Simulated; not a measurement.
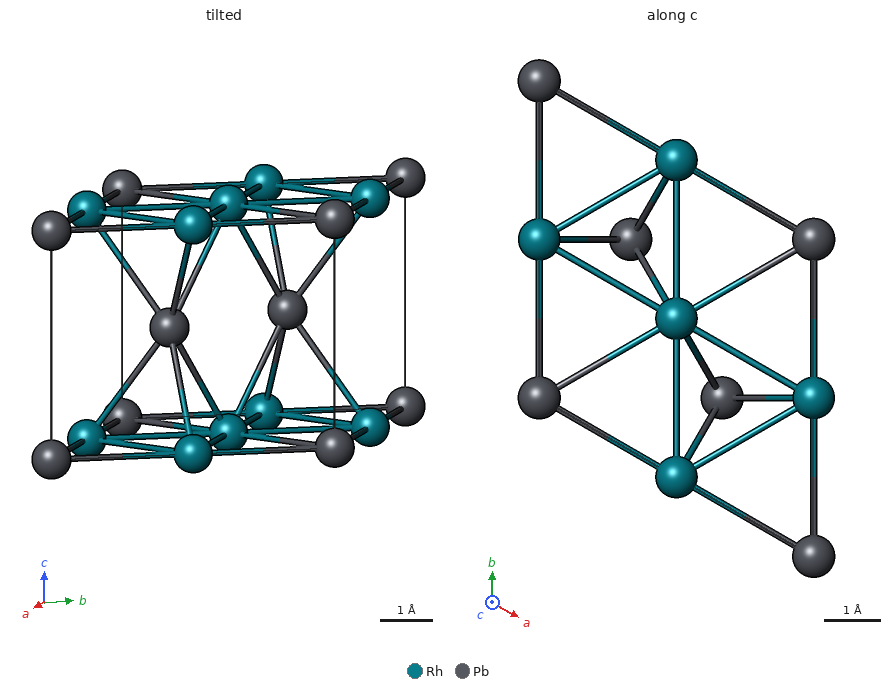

The figure gives a ball-and-stick picture of the atoms, viewed slightly off an axis and along the c axis. The conventional unit cell is drawn as a box.

RhPb, space group P6/mmm (No. 191), a = 5.756 Å, b = 5.756 Å, c = 4.514 Å, α = 90.00°, β = 90.00°, γ = 120.00°. Provenance: a structure as deposited in the Crystallography Open Database. Earlier steps of the study, as a rule a relaxation of our own, may have changed the cell and positions, so they can lie some per cent off the listed ones. It was run through an electronic-structure code as a DFT input.

This one geometry was computed with an electronic-structure code (DFT, plane waves, PAW) at four levels of theory: PBEsol, LDA, PBE with spin-orbit coupling and r2SCAN.

Which level gives the highest pressure at this volume, and what does that say about its equilibrium volume?

Answer. Highest: PBE with spin-orbit coupling (-0.4 GPa), which points to the largest equilibrium volume. Lowest, with the smallest volume: LDA (-8.5 GPa). Levels within 0.5 GPa of each other can't be told apart.

How does the band gap change with the level of theory?

Answer. All levels give a metal.

Collect the results in a table.

Answer.
| level | cutoff (eV) | k-mesh of the run's cell | gap (eV) | pressure (GPa) |
| --- | --- | --- | --- | --- |
| PBEsol | 420 | 6×6×6 | metal | -5.5 |
| LDA | 420 | 6×6×6 | metal | -8.5 |
| PBE with spin-orbit coupling | 420 | 6×6×6 | metal | -0.4 |
| r2SCAN | 500 | 6×6×6 | metal | -3.4 |

Gaps are taken on the k-mesh or band path of each run.

Wall times with 6 atoms in the input: LDA single point, 3.9 s; PBEsol single point, 4 s; r2SCAN single point, 8.7 s; PBE single point with spin-orbit coupling, 40 s. They ran on 4 threads of Arm Neoverse V2. Launch command: `dft run input.yaml --threads 4 --pin off --max-ram 7168MiB --backend cpu --events-out ev --progress --plain --runs-dir out`. This isn't a like-for-like benchmark. The hosts were shared with other jobs. The program was a development build.
